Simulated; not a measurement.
System: MgF2.

The calculation's input:

```
crystal:
  lattice:
    - [3.244855, 0.0, 0.0]
    - [0.0, 1.4153585, 3.495632]
    - [0.0, -1.4153585, 3.495632]
  atoms:
    - { symbol: Mg, position: [0.5, 0.987118, 0.987118] }
    - { symbol: F, position: [0.5, 0.7001215, 0.7001215] }
    - { symbol: F, position: [0.0, 0.437761, 0.437761] }
hamiltonian:
  xc:
    exchange: pbe
    correlation: pbe
    exx: { coeff: 0.25, omega: 0.15 }
  pseudopotentials: { kind: paw }
kpoints:
  mp_grid: { grid: [4, 5, 5] }
scf:
  occupations: { method: fermi_dirac, width: 0.05 }
output:
  forces: true
  stress: true
  eigenvalues: true
  write_density: true
  write_potential: true
  elf: true
  volumetric_format: npy
```

Below, planes, directions and counts refer to the conventional cell (a = 3.24 Å, b = 2.83 Å, c = 6.99 Å, α = 90.00°, β = 90.00°, γ = 90.00°).

Space group Amm2; a structure from a database of computed crystals, not necessarily the ambient phase; computed pressure about −4 GPa in this cell.

Computed with Kohn-Sham DFT of a periodic cell, HSE06 form with a typed share of exact exchange, built-in PAW.

**What will maps of the valence pseudo-density and electron localisation function show?**

Mg–F (2.01 Å): ρ is about 0.33 e/Å³ halfway; the ELF peaks at about 0.80 in the valence shell of F, 0.7 Å from its nucleus, and is about 0.25 at the midpoint; a closed-shell, largely ionic contact.
Mg–F (2.05 Å): ρ is about 0.31 e/Å³ halfway; the ELF peaks at about 0.80 in the valence shell of F, 0.7 Å from its nucleus, and is about 0.25 at the midpoint: a closed-shell, largely ionic contact.

**Does the calculation give a band gap?**

It is gapped, with a Kohn–Sham gap of 8.2 eV on the k-point mesh, an upper bound to the gap of this method.

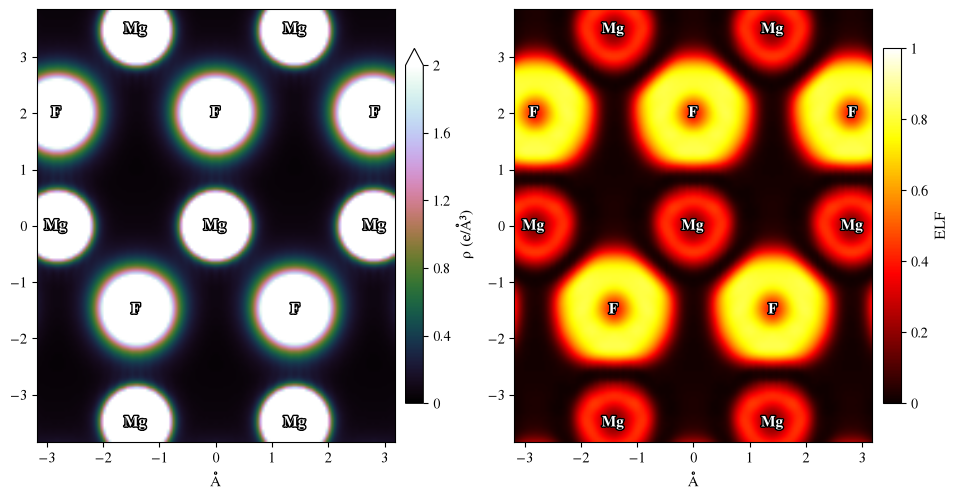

Computed valence pseudo-density and electron localisation function on the (100) plane of the conventional cell, in this order. 

In a PAW calculation such maps are meaningful between the atoms, not at the nuclei.

Run time: a run of the calculation behind this (3 atoms in its input) needed 13 s of wall time on 2 threads of Arm Neoverse V2, with a peak memory of 0.68 GiB. The command was `dft run input.yaml --threads 2 --pin off --max-ram 5632MiB --backend cpu --events-out ev --progress --plain --runs-dir out`. The host was shared with other jobs. The program was a development build.
